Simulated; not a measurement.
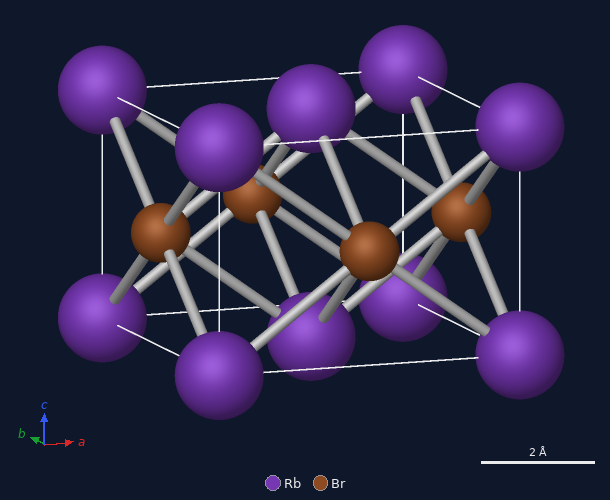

The figure gives a ball-and-stick picture of the atoms, viewed slightly off an axis. The parallelepiped is the conventional unit cell.

RbBr, space group Cmmm (No. 65), a = 5.711 Å, b = 5.954 Å, c = 4.124 Å, α = 90.00°, β = 90.00°, γ = 90.00°. Provenance: a structure listed in the Materials Project. The cell was then strained or its atoms displaced on purpose. It went into a calculation with the program.

This one geometry was computed with an electronic-structure code (DFT, plane waves, PAW) at three levels of theory: PBE, HSE06 and r2SCAN. It was relaxed with r2SCAN and then strained.

### How does the band gap change with the level of theory?

PBE: a gap of 4.09 eV, indirect; r2SCAN: a gap of 4.84 eV, indirect; HSE06: a gap of 5.27 eV, indirect.

### Collect the results in a table.

| level | cutoff (eV) | k-mesh of the run's cell | gap (eV) | pressure (GPa) |
| --- | --- | --- | --- | --- |
| PBE | 420 | 6×6×6 | 4.09 | 0.9 |
| HSE06 | 420 | 4×4×4 | 5.27 | 0.5 |
| r2SCAN | 500 | 6×6×6 | 4.84 | 0.1 |

Gaps are taken on the k-mesh, the band path or extra points of each run.

Wall-clock times with 2 atoms in the input: PBE single point, 2.1 s; r2SCAN single point, 4.5 s; HSE06 single point, 25 s. They ran on 4 threads of Arm Neoverse N1. Each time covers all that its run computed. The hosts were shared with other jobs. The program was a development build.
